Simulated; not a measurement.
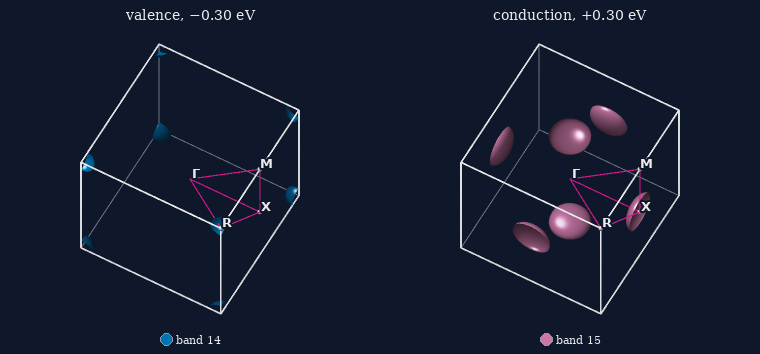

RbAu in space group Pm-3m: constant-energy surfaces at both band edges (energies from each edge).

Theory: DFT PBE, scalar-relativistic, plane waves, PAW; levels and slopes on a dense k mesh at the converged density. No spin polarisation. The levels come from a k mesh of 28×28×28 points. The geometry was not relaxed.

Masses come from a second pass at points close to the extrema; at the energies drawn a band may no longer be parabolic.

Is the gap direct or indirect, and how large does the calculation make it?

Answer. The gap is indirect, 0.23 eV at this level of theory, which underestimates gaps and can reorder valleys that lie close.

Give the valleys and their effective masses.

Answer. Valence band (extrema up to 0.30 eV from the edge): one maximum at R, mass 0.17 mₑ in all directions. Band 14 forms the valence edge.
Conduction band (extrema up to 0.30 eV from the edge): three equivalent minima at X, principal masses 0.12, 0.50 and 0.50 mₑ. Band 15 forms the conduction edge.

Spin-orbit coupling, left out here, can change the gap, its kind, the place of the band edges and the masses, since the compound holds Rb and Au.

Cost: 34 s on 1 thread of Intel(R) Xeon(R) Platinum 8259CL CPU @ 2.50GHz (Skylake/Cascade Lake), on a shared host, peak memory 0.74 GiB.
